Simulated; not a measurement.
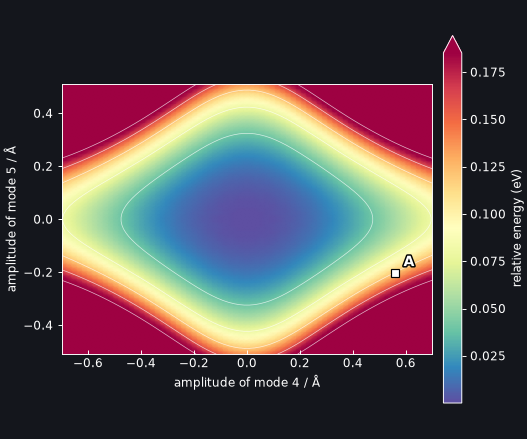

InSe (C2/m, No. 12; 8 atoms in the cell). The energy is mapped over two normal modes frozen in (zone-centre modes of the 8-atom cell of this scan, which folds in the wave vector (0, 0, 1/2) of the primitive cell). First axis: amplitude of mode 4 (11 cm⁻¹), largest displacement. Second axis: amplitude of mode 5 (14 cm⁻¹), largest displacement. Nothing is relaxed (the cell and all other modes fixed). Grid: 11 × 11 points; 36 points were computed and 85 follow by symmetry. Points are written as (first, second). Energies: eV per cell, counted from the lowest grid point. Computed with DFT PBE, scalar-relativistic, plane waves, PAW. Settings: cutoff 420 eV, k-mesh 8×8×8, gaussian smearing 0.05 eV, no spin polarisation.

Drawn: a smooth colour map with a few white contour lines, one colour for all values above the top of the scale, the point A. Between grid points the surface is interpolated.

> Is A at rest? If not, where is it pushed?

A, at (0.56 Å, −0.204 Å), is not a stationary point. The computed force is 0.35 eV for each Å towards smaller values of the first coordinate and 0.71 eV for each Å towards larger values of the second coordinate.

PAW datasets: the set soft_1.

Cost: the run behind this (8 atoms in its input) took 19 min of wall time on 4 threads of Intel Xeon 6975P-C (Granite Rapids). Launch command: `dft run input.yaml --threads 4 --pin off --max-ram 8192MiB --backend cpu --events-out ev --progress --plain --runs-dir out`. The host was shared, so the time is rough. The program was a development build.
